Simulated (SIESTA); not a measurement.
**Br: 7 runs along one coordinate**

System: Br (Cmce, 4 atoms in the cell).
Method: Kohn-Sham DFT of a periodic cell, LDA, PseudoDojo 0.4 standard, converted to PSML, no spin polarisation (SIESTA 5.4.2).

The 7 runs differ only in the geometry, by an even scaling of the cell at fixed fractional positions. The structure derives from an entry of the Crystallography Open Database.

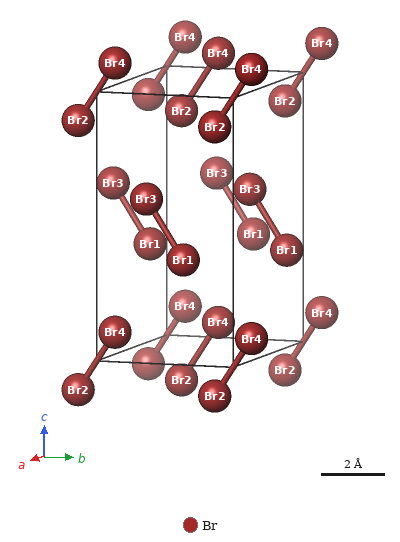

Figure 1. The structure of run 4 (ball-and-stick view of the cell 2 times as large as that of the calculation, set on its symmetry axes, seen slightly off an axis; atoms are numbered from 1 in the order of the input). An atom can appear more than once, as a periodic image.

**Input of run 4**
```
SystemName                      Br
SystemLabel                     Br
NumberOfSpecies                 1
NumberOfAtoms                   4
%block ChemicalSpeciesLabel
  1  35 Br
%endblock ChemicalSpeciesLabel

LatticeConstant                 1.0 Ang
%block LatticeVectors
     3.3632500000    -2.3225500000     0.0000000000
     3.3632500000     2.3225500000     0.0000000000
     0.0000000000     0.0000000000     8.7023000000
%endblock LatticeVectors
AtomicCoordinatesFormat         Fractional
%block AtomicCoordinatesAndAtomicSpecies
     0.3651000000     0.6349000000     0.3901000000  1  Br
     0.1349000000     0.8651000000     0.8901000000  1  Br
     0.6349000000     0.3651000000     0.6099000000  1  Br
     0.8651000000     0.1349000000     0.1099000000  1  Br
%endblock AtomicCoordinatesAndAtomicSpecies

%block kgrid.MonkhorstPack
    7   0   0  0.0
    0   7   0  0.0
    0   0   3  0.0
%endblock kgrid.MonkhorstPack
XC.Functional                   LDA
XC.Authors                      PW92
PAO.BasisSize                   DZP
PAO.EnergyShift                 0.003 Ry
Mesh.Cutoff                     500 Ry
OccupationFunction              FD
ElectronicTemperature           0.05 eV
MaxSCFIterations                120
SCF.MustConverge                false
SCF.Mixer.Method                Pulay
SCF.Mixer.Weight                0.25
SCF.Mixer.History               8
SCF.DM.Tolerance                5.0e-05
SCF.H.Tolerance                 1.0e-03 eV
WriteForces                     true
Charge.Mulliken                 end
BandLinesScale                  ReciprocalLatticeVectors
%block BandLines
    1    0.000000   0.000000   0.000000  \Gamma
   11    0.369221  -0.369221   0.000000  X
    6    0.000000  -0.500000   0.000000  S
    4    0.000000  -0.500000  -0.500000  R
    6    0.369221  -0.369221  -0.500000  A
   11    0.000000   0.000000  -0.500000  Z
    4    0.000000   0.000000   0.000000  \Gamma
   10   -0.500000  -0.500000   0.000000  Y
    4   -0.369221  -0.630779   0.000000  X1
    4   -0.369221  -0.630779  -0.500000  A1
    4   -0.500000  -0.500000  -0.500000  T
    4   -0.500000  -0.500000   0.000000  Y
    1    0.000000   0.000000  -0.500000  Z
   10   -0.500000  -0.500000  -0.500000  T
%endblock BandLines
```

Command:
```bash
siesta Br.fdf > Br.out 2>&1
```

Run 2 has the same physical settings and fractional positions; its lattice vectors (Å) are:
```
   3.317795   -2.291160    0.000000
   3.317795    2.291160    0.000000
   0.000000    0.000000    8.584687
```

**Results, with one run withheld**

```tsv
run	volume per atom (Å³)	free energy per atom, from the lowest run given (meV)	pressure (GPa)	gap on the mesh (eV)
1	31.949	0.69	0.83	1.89
2	32.629	?	?	?
3	33.308	0.00	−0.60	1.75
4	33.988	3.85	−1.20	1.68
5	34.668	10.08	−1.72	1.62
6	35.348	18.44	−2.20	1.56
7	36.028	28.67	−2.61	1.50
```

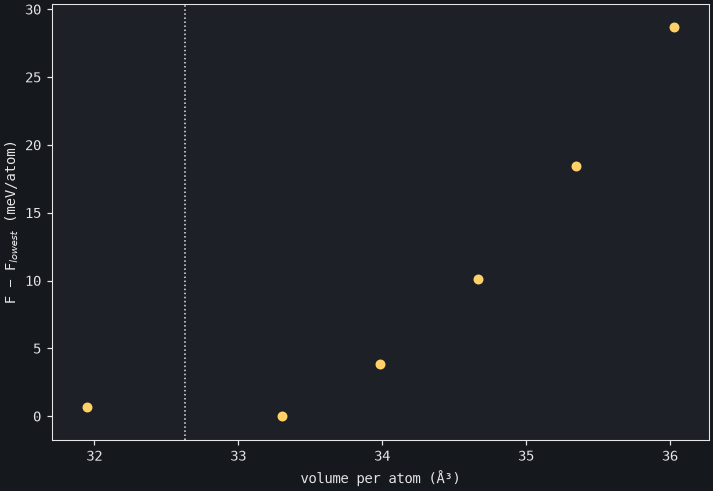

Figure 2. Free energy per atom of the runs given; the dotted line marks run 2.

What should run 2 give?

A cubic polynomial in V^(−2/3) (the Birch–Murnaghan form), fitted to the 6 runs given, misses them by under 0.01 meV per atom. With x = V^(−2/3) − 0.09497 Å⁻², it reads F = 5.2792 − 4531.7 x + 7.8678e+05 x² + 2.9236e+06 x³ (meV per atom). At run 2 it gives −1.16 meV per atom, and the run itself gives −1.16. The slope of the fit gives a pressure −dF/dV of 0.07 GPa there, and the run prints 0.07 GPa. The fit has its minimum at 32.693 Å³ per atom, where V d²F/dV² gives 33.8 GPa. Cell shape and fractional positions are held, so this is the stiffness under even scaling; the relaxed bulk modulus wasn't computed and can be far lower in a crystal of layers, chains or molecules like this one. The gap on the mesh goes, without turning, from 1.89 eV in run 1 to 1.50 eV in run 7; run 2 has 1.82 eV. These are gaps of this functional on this mesh, which can miss the band edges; they aren't the measured gap.

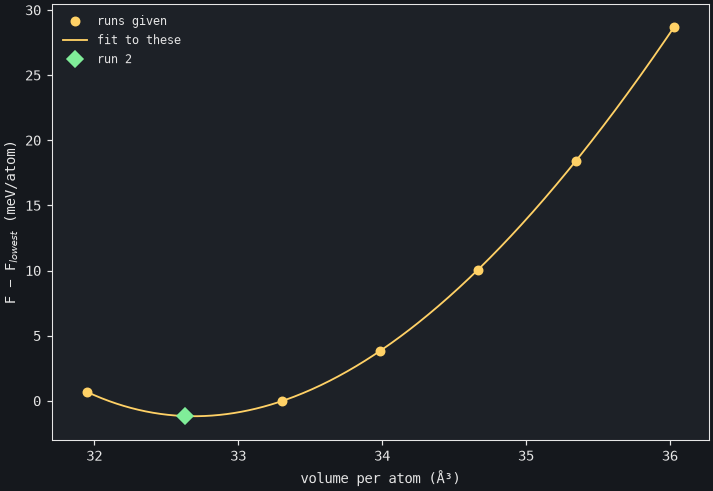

Figure 3. The fit and the withheld run.

**Some lines of the output (run 2)**
```
[...]
outcell: Cell volume (Ang**3)        :    130.5147
stepf: Fermi-Dirac step function
siesta: Etot    =     -1716.060075
siesta: FreeEng =     -1716.060075
        iscf     Eharris(eV)        E_KS(eV)     FreeEng(eV)     dDmax    Ef(eV) dHmax(eV)
siesta: E_KS(eV) =            -1716.3239
siesta: E_KS - E_eggbox =     -1716.3239
siesta: Etot    =     -1716.323855
siesta: FreeEng =     -1716.323855
siesta:         Fermi =      -5.299664
siesta: Cell volume =        130.514722 Ang**3
    Orbital volume contribution        =           2.147268 eV
```

Notes: Points of doubt noted for this run: mulliken charges mean little with such far-reaching orbitals. With a small basis of atomic orbitals these values can differ much from converged plane-wave results.

Wall times with 4 atoms in the input: LDA band structure, 11 s on one thread of Arm Neoverse V2; LDA single point (6 runs), 35 to 41 s each on one thread of Intel Xeon at 2.5 GHz (Skylake/Cascade Lake). Launch command of the longest: `siesta < Br.fdf > Br.out 2>&1`. The times give a sense of scale, and aren't a controlled comparison. The hosts were shared with other jobs, which can slow a run.
